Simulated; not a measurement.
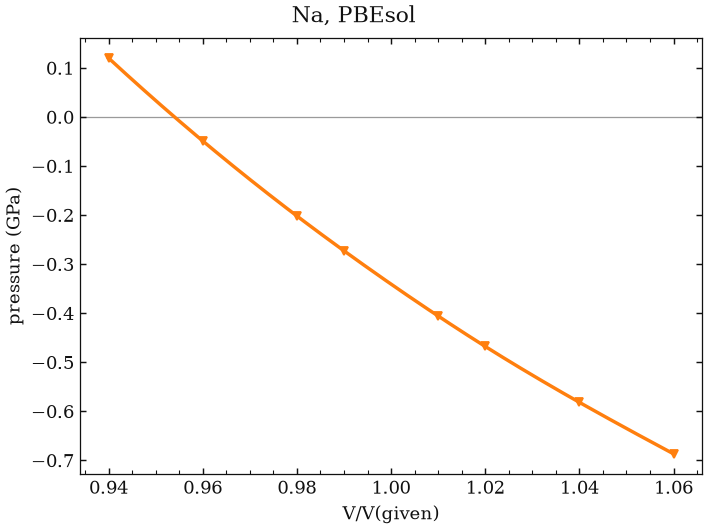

Method: periodic Kohn-Sham DFT of a crystal at fixed atoms, scaled to the stated factor times the given cell; pressure positive in compression. Level: PBEsol.

- method: frozen-core PAW
- relativity: scalar
- k mesh: 11×11×11
- occupations: Fermi–Dirac
- smearing width: 0.03 eV
- wave cutoff: 420 eV
- PAW set: soft_2

Starting cell:
```yaml
crystal:
  lattice:
    - [-2.11750, 2.11750, 2.11750]
    - [2.11750, -2.11750, 2.11750]
    - [2.11750, 2.11750, -2.11750]
  atoms:
    - { symbol: Na, position: [0.00000, 0.00000, 0.00000] }
```

Caption: Pressure against V/V(given) for Na, space group Im-3m (No. 229).

V(given) is 37.98 Å³/atom.

The pressure falls from 0.120 GPa at V/V(given) 0.94 to −0.687 GPa at 1.06, and changes sign near 0.95. The volume at zero pressure from a fit of the pressures is 36.2 Å³/atom. The bulk modulus from that fit is 7.89 GPa.

Keep in mind: PAW files made with PBE.

Run times: 8 timed runs behind this took 1.2 to 1.7 s of wall time each (median 1.3 s), on one thread of Intel Xeon Platinum 8375C (Ice Lake). The hosts were shared, so the times are rough. The program was a development build.
